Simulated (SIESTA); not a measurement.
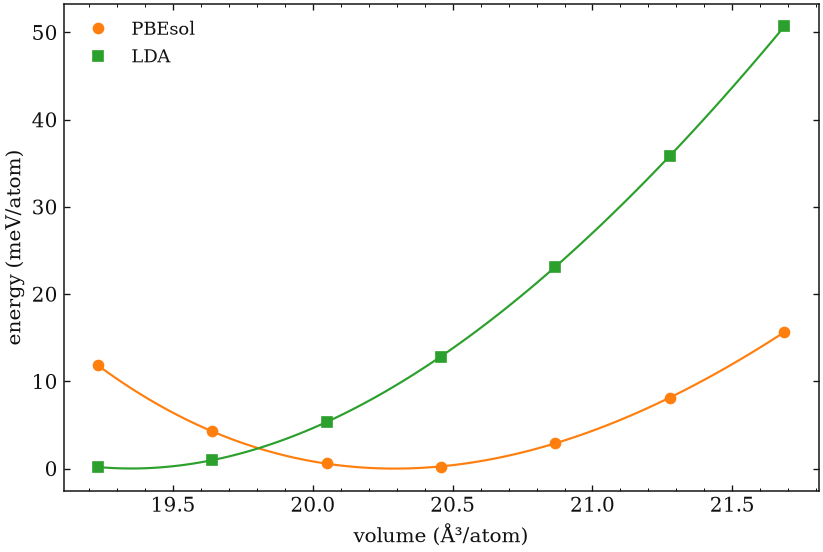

The figure shows the energy against volume, with one curve for each functional, for AgCl (space group Fm-3m).

How it was computed, with SIESTA 5.4.2: DFT in numerical atomic orbitals with pseudopotentials, no spin polarisation; energies at scaled volumes of the given cell, shape and fractions fixed, counted from the fit's minimum, third-order Birch-Murnaghan fit. All runs: no spin polarisation.

- k mesh: 8×8×8
- occupations: Fermi–Dirac
- smearing width: 0.05 eV
- potentials: PseudoDojo 0.4 standard, converted to PSML, two zetas on semicore shells

**Order the curves by fitted equilibrium volume, smallest first.**

LDA 19.350, PBEsol 20.292 Å³/atom.

**Order the curves by fitted bulk modulus, smallest first.**

PBEsol 60.7, LDA 72.7 GPa.

Caveats: mulliken charges mean little with such far-reaching orbitals; short basis over semicore shells.

The computed values:

PBEsol:
```
volume (Å³/atom)  energy (meV/atom)
           19.23              11.83
           19.64               4.26
           20.05               0.60
           20.46               0.19
           20.87               2.95
           21.28               8.13
           21.69              15.64
```

LDA:
```
volume (Å³/atom)  energy (meV/atom)
           19.23               0.18
           19.64               0.93
           20.05               5.37
           20.46              12.83
           20.87              23.15
           21.28              35.86
           21.69              50.70
```

Wall times with 2 atoms in the input: LDA single point (7 runs), 18 to 23 s each; PBEsol single point (7 runs), 34 to 41 s each; LDA equation of state, 2.4 min; PBEsol equation of state, 4.4 min. They ran on one thread of Arm Neoverse V2 or Intel Xeon Platinum 8259CL (Skylake/Cascade Lake). The times give a sense of scale, and aren't a controlled comparison. The hosts were shared with other jobs.
